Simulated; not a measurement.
**PtSe2: geometry relaxation (part 2 of 3)**

The same run, continued: PtSe2 (slab, 6 atoms in the cell); DFT PBE+D3(BJ), scalar-relativistic, plane waves, PAW, no spin polarisation; cutoff 420 eV, 9×9×1 k-mesh, Gaussian smearing of 0.05 eV. The structure derives from an entry of the Crystallography Open Database. The input holds or restrains some coordinates. Forces given for the steps count only the free coordinates.

Geometry of the input (Å; fractional positions):
```
3.7069  0.0000  0.0000
-1.8535  3.2103  0.0000
0.0000  0.0000  22.7988
Se 0.6667  0.3333  0.1974
Pt 0.0000  0.0000  0.2556
Se 0.3333  0.6667  0.3134
Se 0.8333  1.0000  0.4504
Pt 0.1667  0.6667  0.5082
Se 0.5000  1.3333  0.5664
```

## The program's output, continued
```
SCF iter   1: F=—  HF=-46926.812180 eV  |F-HF|=—  |Δ(HF+E_count)|=         —  Δρ=5.89e-4  dr2=1.94e-4  ethr=1.91e-6  p=-0.000 e·Å  D=-6.26e-6 V/Å  ΔV_dip=0.00 eV  dr2_dipole=1.12e-7  V_vac-E_F(+/−)=4.81/4.81 eV  ⟨swp⟩=2.0  Hψ=4223  notcnv=0  defer=246
efield: sawtooth ramp at fractional position 0.8619 (handed on by an earlier solve), width 0.0400; the density the first Hamiltonian is built on has a dipole p = -0.000 e·Å; the dipole correction subtracts the counter field D = -6.26e-6 V/Å, which shifts the + side's vacuum level by +0.00 eV against the − side's; the planar-averaged density in the ramp window peaks in size at 2.4e-5 e/Å³
preconditioner: auto → Resta (q_TF=auto, 2.310 Å⁻¹)  ε∞=3.5  [insulator: Δε(μ)=0.647 eV  Ē_g=9.552 eV  σ=0.050 eV  W_gap=1.00  n_scr=70 (ndim 8)  ℏωp=15.0 eV  f_vac=0.517  D(μ)=0.00/eV (n_scr^D=0)  ε∞_Penn≈3.5  vacuum switching on, ρ_ref=6.6e-3 e/Å³]
SCF iter   2: F=—  HF=-46926.812167 eV  |F-HF|=—  |Δ(HF+E_count)|=   1.25e-5  Δρ=3.06e-4  dr2=4.96e-5  ethr=1.94e-7  p=-0.000 e·Å  D=-6.65e-5 V/Å  ΔV_dip=0.00 eV  dr2_dipole=1.19e-7  V_vac-E_F(+/−)=4.81/4.81 eV  ⟨swp⟩=2.0  Hψ=3255  notcnv=0  defer=246
SCF iter   3: F=—  HF=-46926.812177 eV  |F-HF|=—  |Δ(HF+E_count)|=   9.71e-6  Δρ=4.53e-5  dr2=4.07e-5  ethr=4.96e-8  p=0.000 e·Å  D=1.39e-4 V/Å  ΔV_dip=-0.00 eV  dr2_dipole=6.37e-6  V_vac-E_F(+/−)=4.81/4.81 eV  ⟨swp⟩=2.0  Hψ=4018  notcnv=0  defer=246
SCF iter   4: F=—  HF=-46926.812165 eV  |F-HF|=—  |Δ(HF+E_count)|=   1.20e-5  Δρ=1.81e-5  dr2=1.64e-6  ethr=4.07e-8  p=-0.000 e·Å  D=-7.51e-5 V/Å  ΔV_dip=0.00 eV  dr2_dipole=5.46e-7  V_vac-E_F(+/−)=4.81/4.81 eV  ⟨swp⟩=2.0  Hψ=2495  notcnv=0  defer=246
SCF iter   5: F=—  HF=-46926.812231 eV  |F-HF|=—  |Δ(HF+E_count)|=   6.58e-5  Δρ=1.12e-5  dr2=1.90e-6  ethr=1.64e-9  p=0.000 e·Å  D=2.76e-5 V/Å  ΔV_dip=-0.00 eV  dr2_dipole=5.18e-7  V_vac-E_F(+/−)=4.81/4.81 eV  ⟨swp⟩=2.0  Hψ=2911  notcnv=0  defer=246
SCF iter   6: F=—  HF=-46926.812231 eV  |F-HF|=—  |Δ(HF+E_count)|=   1.48e-7  Δρ=3.81e-6  dr2=7.27e-8  ethr=1.64e-9  p=-0.000 e·Å  D=-1.88e-5 V/Å  ΔV_dip=0.00 eV  dr2_dipole=6.50e-9  V_vac-E_F(+/−)=4.81/4.81 eV  ⟨swp⟩=2.0  Hψ=2510  notcnv=0  defer=246
SCF iter   7: F=—  HF=-46926.812231 eV  |F-HF|=—  |Δ(HF+E_count)|=   1.27e-9  Δρ=2.00e-6  dr2=1.39e-8  ethr=7.27e-11  p=-0.000 e·Å  D=-9.27e-6 V/Å  ΔV_dip=0.00 eV  dr2_dipole=5.12e-12  V_vac-E_F(+/−)=4.81/4.81 eV  ⟨swp⟩=2.0  Hψ=3078  notcnv=0  defer=246
SCF iter   8: F=-46926.812231 eV  HF=-46926.812231 eV  |F-HF|=1.26e-9  |Δ(HF+E_count)|=   3.63e-9  Δρ=6.23e-7  dr2=1.49e-9  ethr=9.00e-12  p=-0.000 e·Å  D=-5.77e-6 V/Å  ΔV_dip=0.00 eV  dr2_dipole=1.81e-11  V_vac-E_F(+/−)=4.81/4.81 eV  ⟨swp⟩=14.5  Hψ=16525  notcnv=0
SCF 5 converged in 8 iterations: F = -46926.812231 eV  dr2 = 1.49e-9
relax step   5: F+E_penalty+E_count = -46926.81223061 eV  Δ(F+E_penalty+E_count) = -1.039e-5 eV  max|allowed force component| = 1.865e-3 eV/Å  Δτ_max = 0.0061 Å  (8 SCF iters, accepted)
```

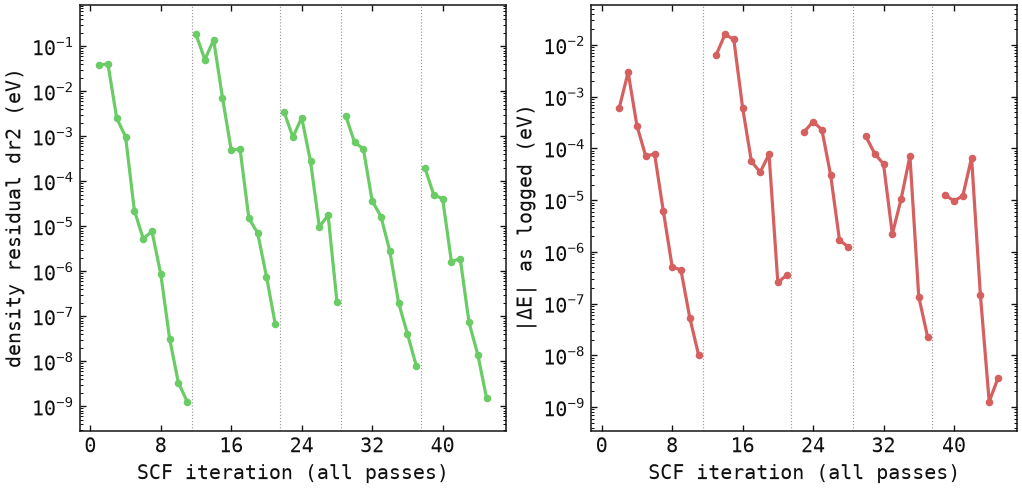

Figure 1. Convergence of the self-consistent field: density residual dr2 and size of the energy change against the SCF iteration. The dotted lines part the SCF passes of the relaxation: geometry steps, rejected trials and re-solves on a re-selected basis. The 5 passes take 7 to 11 iterations each, 45 in all.

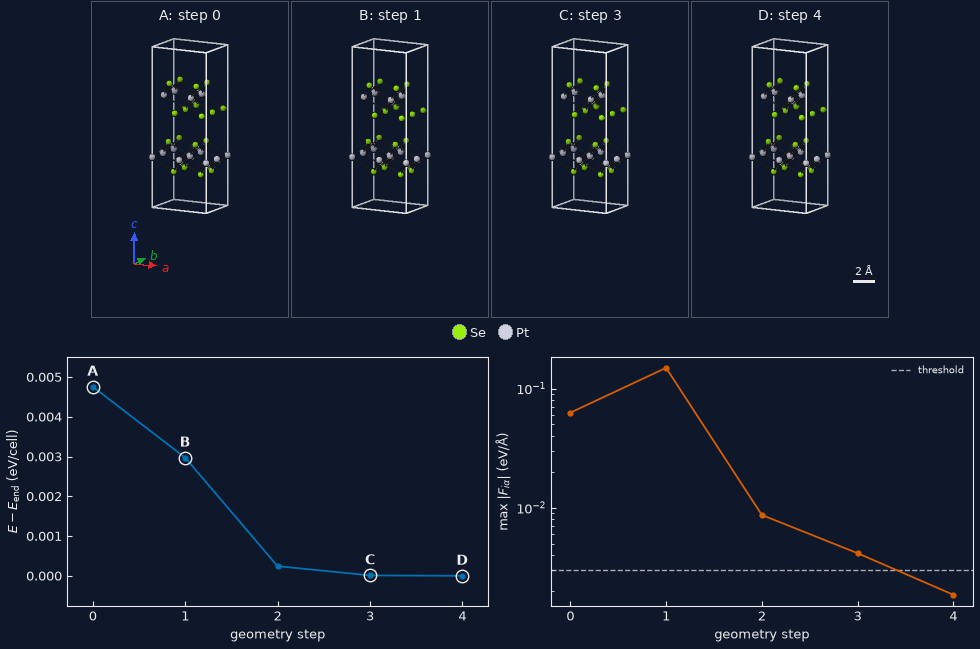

Figure 2. Frames of the restrained relaxation (ball-and-stick view of the 2 × 2 repeat of the cell, with the vacuum cut short, seen slightly off an axis) above the curves, on which the letters mark them (the first geometry is step 0 here and step 1 in the log).

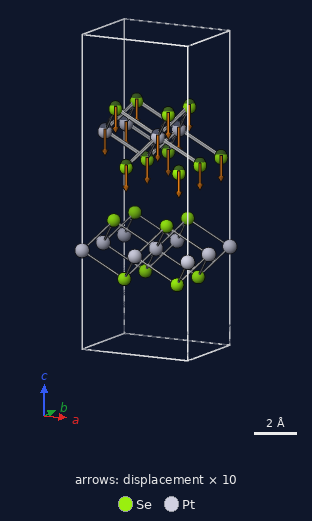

Figure 3. Start (faint) and end (solid) with the displacements as orange arrows, magnified 10 times (ball-and-stick view of the 2 × 2 repeat of the cell, with the vacuum cut short, seen slightly off an axis). The largest moves, 0.14 Å, are those of Se4, Pt5 and Se6. By element the largest moves are Se 0.14 Å, Pt 0.14 Å. The cell stays as it was. After 4 geometry steps the energy has fallen by 4.8 meV per cell of the calculation. Largest force component: 0.063 eV/Å at the start, 0.0019 eV/Å at the end. (Atoms are counted from 1 in the order of the input.)

```
WARN: The output density's exchange-correlation potential varies sharply where the density is thin. Do not read a vacuum level from v_tot or v_xc, or from such a field of the output density. On a cell that repeats whose density bears no net charge and no dipole along the vacuum's axis use v_es (v_loc + v_h of the components); under efield.dipole_correction with no amplitude use v_es + v_field, which holds any external_charges[].barrier, or the levels of the report's work_function block, which leave it out; under a non-zero efield.amplitude the vacuum is tilted and has no level; on a cell that repeats and bears such a dipole with no correction it is tilted too, and efield.dipole_correction with no amplitude gives each side of its ramp a level where efield: is served; in a cell that repeats whose density bears a net charge (total_charge, or a fill off its count) it is curved and has none; of a slab under crystal.periodic whose density bears no net charge use v_es, which has a level on each side, short of where the two are joined; of another it falls or rises all the way out and has none; of a slab beside external_charges read slab_vacuum_level instead, which it has where they leave it neutral. The grid or the basis barely resolves most such structure, and the values can differ between equally converged runs; as a rule a tighter scf.convergence.dr2_threshold does not remove it. Where the density itself ripples (under the LDA too) a higher basis.ecutwfc lessens it. The files hold the spikes' plane waves up to the density's cutoff. Files: v_tot_of_output_density and the like, and their columns of v_z.tsv (output.write_potential); v_xc_of_output_density and the like, and their columns of v_comp_z.tsv (output.write_potential_components). Measured: with its Gaussian average of σ = 0.25 Å subtracted twice, the exchange-correlation potential is over 0.1 eV at 1 of the grid points where the equally averaged density (valence and model cores) is under 1e-3 e/Å³, and 0.104 eV at the most among them, at an averaged density of 1.2e-8 e/Å³. See output.write_potential in the manual, Limitations
SCF converged after 8 iterations
Free energy (F): -46926.812231 eV
Harris-Foulkes:  -46926.812231 eV  (|F-HF|=1.26e-9)
Internal energy: -46926.812231 eV  (E = F + TS)
E sigma→0 (E₀):  -46926.812231 eV
Fermi energy:    3.214598 eV
Dipole field:    D = -0.000001 V/Å  (p = -0.000001 e·Å, saw-weighted, corrected)
Work function:   Φ+ = 4.8080 eV   Φ− = 4.8080 eV
Levels:          The Fermi level and band energies are counted from a zero that moves with the ramp; work functions are not
--- Per-component energies (eV) ---
  E_band       = -2894.144137
  E_kinetic    = 1747.590240
  E_local      = -98701.589151  (includes V_loc(G=0)·N_el)
  E_nonlocal   = -1981.748447
  E_hartree    = 48372.815078
  E_xc         = -940.158917
  E_vxc        = -998.071917  (∫ρ·V_xc dr)
  E_paw        = -26555.407623  (= ΣΔE_a)
  E_vpaw       = 294.050456  (= ΣTr[D̂ρ^β])
  E_aug_tail   = -0.001974  (compensation charges beyond the density's cutoff)
  E_efield     = 0.000000  (sawtooth field / dipole correction)
  E_vefield    = -0.000006  (∫n·V_field dr)
  E_ewald      = 31133.859403
  E_disp       = -2.170839  (pairwise vdW)
  E_smearing   = -0.000000  (= −TS)
  E_closure    = 0.000000  (closes the sum)
  Σ components = -46926.812231   (vs F -46926.812231, Δ=0.00e0)
--- Forces (eV/Å), atoms counted from 1 ---
  atom   1  Se    -0.02231873    -0.02139712     0.00084112
  atom   2  Pt     0.00381576     0.02116405    -0.00147632
  atom   3  Se    -0.03079801    -0.04525216     0.00058060
  atom   4  Se     0.03080177     0.04525269    -0.00089968
  atom   5  Pt    -0.00381986    -0.02116457     0.00186458
  atom   6  Se     0.02231971     0.02139700    -0.00092004
  max |Σ_I F_I| component: 9.74e-6 eV/Å
--- Band table (eV; the first three rows and the last of 41) ---
  k-point 0: bands = ["-96.0994", "-96.0994", "-50.3252", "-50.3252", "-50.3223", "-50.3223", "-50.2752", "-50.2752", "-45.0578", "-45.0577", "-45.0572", "-45.0571", "-45.0338", "-45.0329", "-45.0313", "-45.0313", "-45.0225", "-45.0223", "-45.0019", "-45.0019", "-45.0018", "-45.0018", "-44.9705", "-44.9705", "-44.9692", "-44.9692", "-44.9575", "-44.9575", "-11.7968", "-11.6488", "-10.0797", "-9.8199", "-3.1478", "-2.7564", "-2.7453", "-2.7448", "-2.7363", "-2.5517", "-0.5235", "-0.5203", "-0.5199", "-0.5192", "0.7569", "1.1163", "1.3261", "2.2383", "2.3211", "2.3388", "2.3867", "2.5476", "5.1861", "5.2665", "5.3351", "5.4144", "6.9674", "7.3289", "7.7891", "7.8972", "8.0416", "8.8519"]
  k-point 1: bands = ["-96.0994", "-96.0994", "-50.3258", "-50.3257", "-50.3233", "-50.3233", "-50.2751", "-50.2751", "-45.0578", "-45.0577", "-45.0571", "-45.0571", "-45.0338", "-45.0330", "-45.0313", "-45.0312", "-45.0225", "-45.0222", "-45.0018", "-45.0018", "-45.0018", "-45.0018", "-44.9705", "-44.9705", "-44.9692", "-44.9692", "-44.9575", "-44.9575", "-11.6638", "-11.5162", "-10.0756", "-9.8352", "-3.0528", "-2.7698", "-2.7525", "-2.6721", "-2.6642", "-2.4051", "-0.7288", "-0.7109", "-0.6157", "-0.6096", "0.5975", "0.6545", "1.3912", "2.0702", "2.2163", "2.3030", "2.3624", "2.8909", "4.4422", "4.6212", "5.0797", "5.1646", "7.4037", "7.6233", "8.3424", "8.5158", "8.6458", "9.0950"]
  k-point 2: bands = ["-96.0993", "-96.0993", "-50.3279", "-50.3279", "-50.3252", "-50.3251", "-50.2749", "-50.2749", "-45.0578", "-45.0577", "-45.0570", "-45.0569", "-45.0337", "-45.0330", "-45.0313", "-45.0312", "-45.0224", "-45.0222", "-45.0018", "-45.0018", "-45.0017", "-45.0017", "-44.9704", "-44.9704", "-44.9693", "-44.9693", "-44.9574", "-44.9574", "-11.2952", "-11.1511", "-10.0675", "-9.8784", "-2.9808", "-2.7260", "-2.5365", "-2.4854", "-2.4806", "-2.1330", "-1.4251", "-1.4067", "-0.7433", "-0.7316", "0.1126", "0.1917", "1.5599", "1.8949", "2.0351", "2.0870", "2.1574", "2.4600", "3.5866", "4.1758", "4.8414", "4.9579", "8.0270", "8.0829", "8.2845", "8.4022", "9.2162", "9.7233"]
  k-point 40: bands = ["-96.0992", "-96.0992", "-50.3330", "-50.3330", "-50.3270", "-50.3269", "-50.2745", "-50.2745", "-45.0575", "-45.0574", "-45.0572", "-45.0571", "-45.0339", "-45.0332", "-45.0312", "-45.0309", "-45.0222", "-45.0220", "-45.0019", "-45.0019", "-45.0014", "-45.0013", "-44.9707", "-44.9707", "-44.9690", "-44.9690", "-44.9573", "-44.9573", "-10.4996", "-10.3955", "-10.0554", "-9.9815", "-3.4241", "-3.2504", "-2.5073", "-2.4329", "-2.1041", "-1.8910", "-1.4988", "-1.2104", "-0.9225", "-0.7824", "0.0829", "0.1809", "0.2924", "0.5335", "0.8557", "1.0671", "1.5592", "1.9745", "4.1142", "4.3185", "4.6737", "4.8949", "7.4489", "7.8996", "9.1048", "9.5001", "9.7764", "9.9418"]
--- Relaxed structure (5 steps of the walk, 5 accepted, 0 SCFs on fresh bases) ---
  F+E_penalty+E_count = -46926.81223061 eV   max|allowed force component| = 1.865e-3 eV/Å
  atoms:
    - { symbol: Se, position: [0.6666666667, 0.33333333330000003, 0.1973784165] }
    - { symbol: Pt, position: [0.0, 0.0, 0.2556345697366341] }
    - { symbol: Se, position: [0.3333333333, 0.6666666667, 0.31347206389857385] }
    - { symbol: Se, position: [0.8333333333000001, 1.0, 0.44436156385360437] }
    - { symbol: Pt, position: [0.16666666670000002, 0.6666666667, 0.5021975412523265] }
    - { symbol: Se, position: [0.5000000000000001, 1.3333333333, 0.5604543113621726] }
```

## Trajectory as extended XYZ (Å, eV, eV/Å), 5 frames, from step=1 to step=5
```
6
Lattice="3.7069 0.0000 0.0000 -1.8535 3.2103 0.0000 0.0000 0.0000 22.7988" Properties=species:S:1:pos:R:3:forces:R:3 step=1 energy=-46926.80748
Se    1.8535    1.0701    4.5000   -0.0171  -0.0156   0.0045
Pt    0.0000    0.0000    5.8279    0.0037   0.0160  -0.0032
Se    0.0000    2.1402    7.1458   -0.0230  -0.0312   0.0627
Se    1.2356    3.2103   10.2684    0.0230   0.0312  -0.0616
Pt   -0.6178    2.1402   11.5864   -0.0037  -0.0160   0.0016
Se   -0.6178    4.2804   12.9143    0.0171   0.0156  -0.0040
6
Lattice="3.7069 0.0000 0.0000 -1.8535 3.2103 0.0000 0.0000 0.0000 22.7988" Properties=species:S:1:pos:R:3:forces:R:3 step=2 energy=-46926.80926
Se    1.8535    1.0701    4.5000   -0.0251  -0.0252   0.1071
Pt    0.0000    0.0000    5.8378    0.0024   0.0240  -0.0044
Se    0.0000    2.1402    7.1662   -0.0352  -0.0545  -0.1491
Se    1.2356    3.2103   10.0735    0.0355   0.0545   0.1029
Pt   -0.6178    2.1402   11.3984   -0.0029  -0.0240  -0.0235
Se   -0.6178    4.2804   12.7292    0.0253   0.0252  -0.0331
6
Lattice="3.7069 0.0000 0.0000 -1.8535 3.2103 0.0000 0.0000 0.0000 22.7988" Properties=species:S:1:pos:R:3:forces:R:3 step=3 energy=-46926.81199
Se    1.8535    1.0701    4.5000   -0.0235  -0.0228  -0.0036
Pt    0.0000    0.0000    5.8280    0.0038   0.0224  -0.0066
Se    0.0000    2.1402    7.1460   -0.0326  -0.0488  -0.0068
Se    1.2356    3.2103   10.1020    0.0326   0.0488   0.0087
Pt   -0.6178    2.1402   11.4202   -0.0038  -0.0224   0.0055
Se   -0.6178    4.2804   12.7482    0.0235   0.0228   0.0026
6
Lattice="3.7069 0.0000 0.0000 -1.8535 3.2103 0.0000 0.0000 0.0000 22.7988" Properties=species:S:1:pos:R:3:forces:R:3 step=4 energy=-46926.81222
Se    1.8535    1.0701    4.5000   -0.0225  -0.0217  -0.0016
Pt    0.0000    0.0000    5.8280    0.0038   0.0214  -0.0034
Se    0.0000    2.1402    7.1463   -0.0312  -0.0459   0.0018
Se    1.2356    3.2103   10.1251    0.0311   0.0459  -0.0010
Pt   -0.6178    2.1402   11.4434   -0.0038  -0.0214   0.0042
Se   -0.6178    4.2804   12.7716    0.0225   0.0217   0.0000
6
Lattice="3.7069 0.0000 0.0000 -1.8535 3.2103 0.0000 0.0000 0.0000 22.7988" Properties=species:S:1:pos:R:3:forces:R:3 step=5 energy=-46926.81223
Se    1.8535    1.0701    4.5000   -0.0223  -0.0214   0.0008
Pt    0.0000    0.0000    5.8282    0.0038   0.0212  -0.0015
Se    0.0000    2.1402    7.1468   -0.0308  -0.0453   0.0006
Se    1.2356    3.2103   10.1309    0.0308   0.0453  -0.0009
Pt   -0.6178    2.1402   11.4495   -0.0038  -0.0212   0.0019
Se   -0.6178    4.2804   12.7777    0.0223   0.0214  -0.0009
```

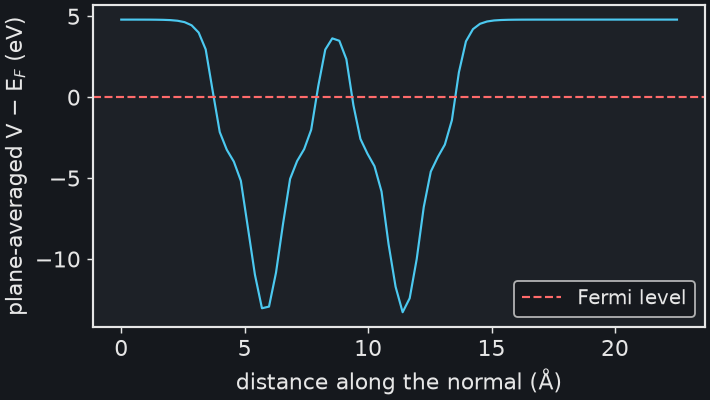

Figure 4. Plane average of the electrostatic potential energy of an electron across the cell, from the Fermi level. The vacuum level lies 4.81 eV above the Fermi level.

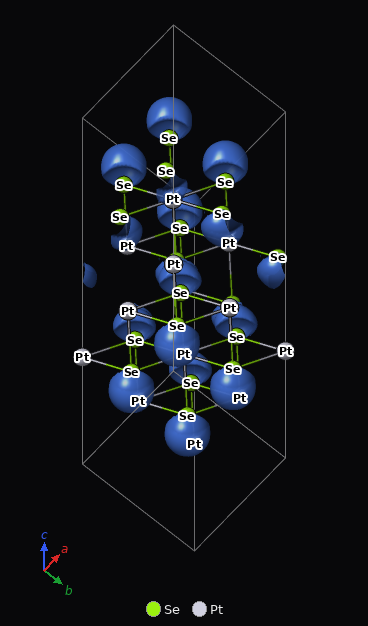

Figure 5. Isosurface of the ELF at 0.8 (blue), seen at an oblique angle. Core shells and regions of very low density are left out. Sticks mark near contacts. Along the contacts the grid gives the following. Pt–Se (2.51 Å): the ELF is about 0.50 at the midpoint. In a PAW calculation such maps are meaningful between the atoms, not at the nuclei.

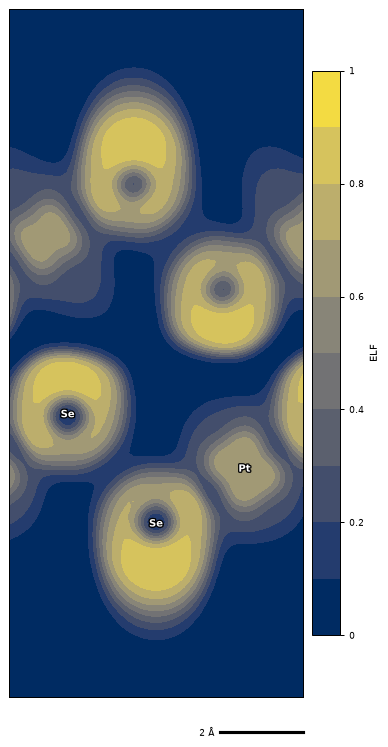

Figure 6. Electron localisation function on the (110) plane of the calculation cell, a cut from vacuum to vacuum. Pt–Se (2.52 Å): the ELF is about 0.50 at the midpoint. The strong features right at Pt lie inside the PAW spheres (semicore, d or f shells) and say nothing about bonding.

Timing: the PBE+D3(BJ) relaxation behind this (6 atoms in its input) needed 4.4 min (wall time) on one thread of AMD EPYC 7R43 (Zen 3), with a peak memory of 0.81 GiB. The command was `dft run input.yaml --threads 1 --pin off --max-ram 3072MiB --backend cpu --events-out ev --progress --plain --runs-dir out`. The host was shared, so the time is rough. The program was a development build.
